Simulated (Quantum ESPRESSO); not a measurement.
**PtTe: 7 runs along one coordinate**

System: PtTe (4 atoms in the cell).
Method: Kohn-Sham DFT of a periodic cell, PBEsol, GBRV 1.5 PBEsol, no spin polarisation (Quantum ESPRESSO 7.5).

The 7 runs differ only in the geometry, by an even scaling of the cell at fixed fractional positions. The structure derives from an entry of the Crystallography Open Database.

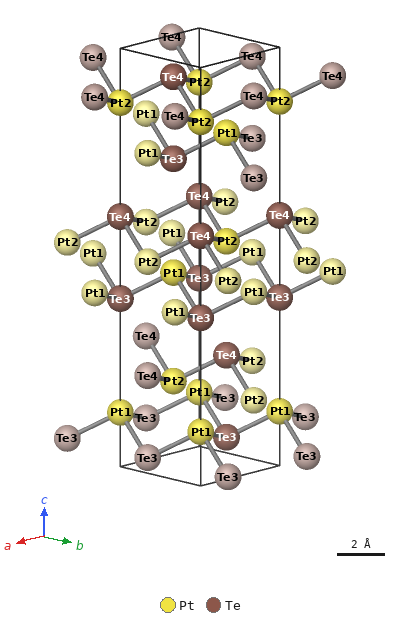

Figure 1. The structure of run 4 (ball-and-stick view of the cell 3 times as large as that of the calculation, set on its symmetry axes, seen at an oblique angle; neighbours outside the cell are drawn fainter; atoms are numbered from 1 in the order of the input). An atom can appear more than once, as a periodic image.

## Input of run 4
```
&CONTROL
  calculation = 'scf'
  prefix = 'pwscf'
  outdir = './tmp'
  pseudo_dir = './pseudo'
  tstress = .true.
  disk_io = 'nowf'
/
&SYSTEM
  ibrav = 0
  nat = 4
  ntyp = 2
  ecutwfc = 45
  ecutrho = 360
  nbnd = 31
  occupations = 'smearing'
  smearing = 'fd'
  degauss = 0.00367493
/
&ELECTRONS
  conv_thr = 8d-10
  electron_maxstep = 120
  mixing_beta = 0.5
/
ATOMIC_SPECIES
Pt   195.0840 pt_pbesol_v1.4.uspp.F.UPF
Te   127.6000 te_pbesol_v1.uspp.F.UPF
CELL_PARAMETERS angstrom
   1.9815661262    1.1440577364    6.6610334788
  -1.9815661262    1.1440577364    6.6610334788
   0.0000000000   -2.2881154728    6.6610334788
ATOMIC_POSITIONS crystal
Pt     0.1296666667    0.1296666667    0.1296666667
Pt     0.8703333333    0.8703333333    0.8703333333
Te     0.4020000000    0.4020000000    0.4020000000
Te     0.5980000000    0.5980000000    0.5980000000
K_POINTS automatic
8 8 8 0 0 0
```

Command:
```bash
OMP_NUM_THREADS=1 mpirun -n 2 pw.x -nk 2 -in pw.in > pw.out
```

Run 6 differs from it as follows:
```diff
-   1.9815661262    1.1440577364    6.6610334788
-  -1.9815661262    1.1440577364    6.6610334788
-   0.0000000000   -2.2881154728    6.6610334788
+   2.0076423551    1.1591128541    6.7486887082
+  -2.0076423551    1.1591128541    6.7486887082
+   0.0000000000   -2.3182257083    6.7486887082
```

## Results, with one run withheld

| run | volume per atom (Å³) | free energy per atom, from the lowest run given (meV) | pressure (GPa) |
| --- | --- | --- | --- |
| 1 | 21.292 | 48.73 | 10.82 |
| 2 | 21.745 | 22.92 | 7.08 |
| 3 | 22.198 | 7.05 | 3.78 |
| 4 | 22.651 | 0.00 | 0.85 |
| 5 | 23.104 | 0.73 | −1.73 |
| 6 | 23.557 | ? | ? |
| 7 | 24.010 | 22.11 | −6.03 |

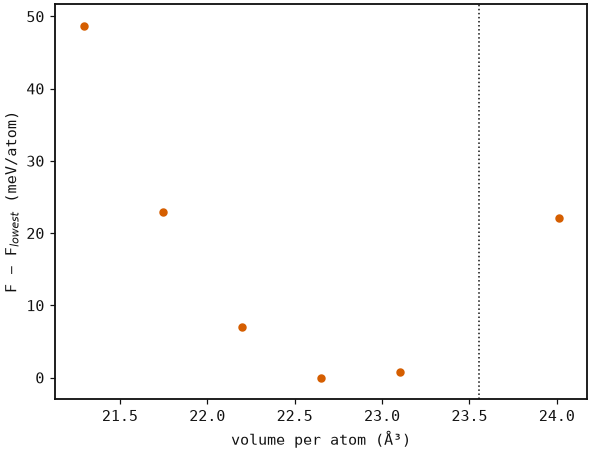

Figure 2. Free energy per atom of the runs given; the dotted line marks run 6.

Estimate the energy of run 6 from the others.

A cubic polynomial in V^(−2/3) (the Birch–Murnaghan form), fitted to the 6 runs given, misses them by under 0.01 meV per atom. With x = V^(−2/3) − 0.12558 Å⁻², it reads F = 1.8158 + 3658.9 x + 1.3979e+06 x² + 6.3131e+06 x³ (meV per atom). At run 6 it gives 8.37 meV per atom, and the run itself gives 8.38. The slope of the fit gives a pressure −dF/dV of −3.82 GPa there, and the run prints −4.01 GPa. The two needn't agree exactly: the fit is approximate, and the printed stress is taken on a finite basis. The fit has its minimum at 22.830 Å³ per atom, where V d²F/dV² gives 132 GPa. Cell shape and fractional positions are held, so this is the stiffness under even scaling; the relaxed bulk modulus wasn't computed and can be far lower in a crystal of layers, chains or molecules like this one.

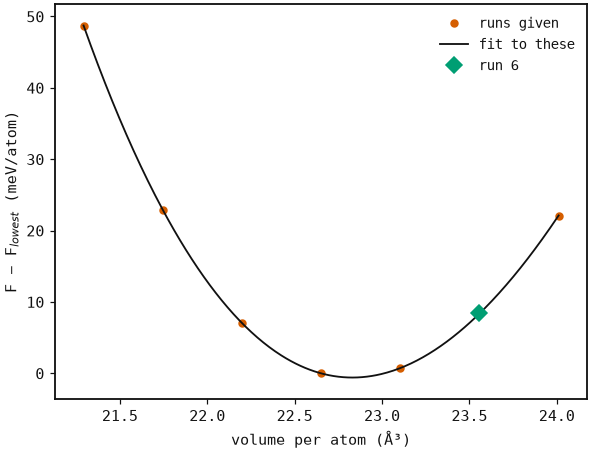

Figure 3. The fit and the withheld run.

## Some lines of the output (run 6)
```
[...]
     total energy              =    -474.03927038 Ry
     total energy              =    -474.05539082 Ry
     total energy              =    -474.05634147 Ry
     total energy              =    -474.05678682 Ry
     total energy              =    -474.05680716 Ry
     total energy              =    -474.05681000 Ry
     total energy              =    -474.05681007 Ry
     total energy              =    -474.05681009 Ry
     total energy              =    -474.05681010 Ry
     the Fermi energy is    11.3932 ev
!    total energy              =    -474.05681010 Ry
     The total energy is F=E-TS. E is the sum of the following terms:
     Computing stress (Cartesian axis) and pressure
          total   stress  (Ry/bohr**3)                   (kbar)     P=      -40.15
```

Notes on the run: negative rho. Spin–orbit coupling is left out, which matters for Pt.

Cost: 7 timed runs behind this (PBEsol single point; inputs of 4 atoms) needed 2.6 to 2.9 min of wall time each (median 2.8 min), on 2 MPI ranks of Arm Neoverse V1. The hosts were shared with other jobs.
